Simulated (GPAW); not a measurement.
This input was run:

run.py:
```python
from ase.dft.bandgap import bandgap
from ase.io import read, write
from ase.units import GPa
from gpaw import GPAW, PW

atoms = read('POSCAR')

calc = GPAW(mode=PW(800),
            xc='PBE',
            kpts={'size': (5, 5, 5), 'gamma': True},
            occupations={'name': 'fermi-dirac', 'width': 0.05},
            setups={'Cu': ':d,3.5'},
            nbands=51,
            convergence={'density': 1e-05, 'energy': 1e-05},
            maxiter=150,
            txt='gpaw.txt')
atoms.calc = calc
energy = atoms.get_potential_energy()
forces = atoms.get_forces()
stress = atoms.get_stress()
calc.write('gs.gpw')
write('result.traj', atoms)
print(f'Energy: {energy:.6f} eV')
print('Forces (eV/A):')
print(forces.round(4))
print('Stress (GPa):', (stress / GPa).round(3))
print('Fermi level:', round(calc.get_fermi_level(), 4), 'eV')
print(f'Gap: {bandgap(calc)[0]:.4f} eV, direct: {bandgap(calc, direct=True)[0]:.4f} eV')

path = atoms.cell.bandpath('GXMGRX,MR', npoints=100, eps=1e-4)
bs_calc = calc.fixed_density(kpts=path, symmetry='off', nbands=72,
                             convergence={'bands': 'CBM+6.0', 'eigenstates': 1e-6}, txt='bands.txt')
bs = bs_calc.band_structure()
bs.write('bs.json')
print(f'Gap on the path: {bandgap(bs_calc)[0]:.4f} eV')
```

POSCAR:
```
Cu2O
1.0
    4.2600000000      0.0000000000      0.0000000000
    0.0000000000      4.2600000000      0.0000000000
    0.0000000000      0.0000000000      4.2600000000
Cu O
4 2
Direct
    0.7500000000      0.2500000000      0.7500000000
    0.7500000000      0.7500000000      0.2500000000
    0.2500000000      0.7500000000      0.7500000000
    0.2500000000      0.2500000000      0.2500000000
    0.5000000000      0.5000000000      0.5000000000
    0.0000000000      0.0000000000      0.0000000000
```

System: Cu2O, space group Pn-3m, 6 atoms in the cell.

GPAW 26.7.0; PBE, Cu d U = 3.5 eV, GPAW PAW data sets (gpaw-data 1.2.1), no spin polarisation, no spin-orbit coupling, 5×5×5 k mesh, 800 eV cutoff, Fermi-Dirac smearing of 0.05 eV.

Predict the main features of the band structure. The path is Γ–X–M–Γ–R–X|M–R.

The material is gapped. The gap along this path is 0.74 eV and direct: both edges lie at Γ. Three bands meet at the valence-band top at Γ: it is triply degenerate (spin aside). The top valence band spans 0.8 eV and the lowest conduction band 2.2 eV. The direct gaps are 3.63 eV at R, 2.90 eV at X and 2.89 eV at M.

The cell is at 6 GPa in this functional.

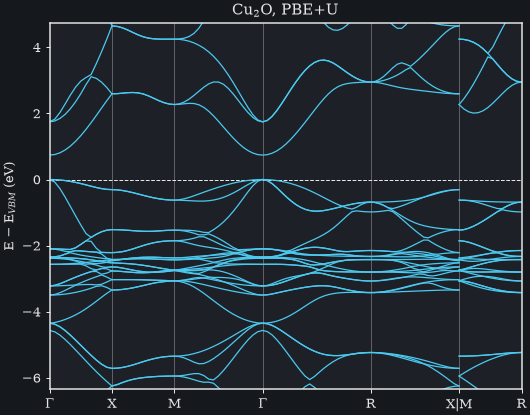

Band structure. Energies are counted from the top of the valence band.

The PBE+U band structure behind this (6 atoms in its input) took 4.8 min (wall time) on one thread of Intel Xeon Platinum 8175M (Skylake/Cascade Lake). The host was shared, so the time is rough.
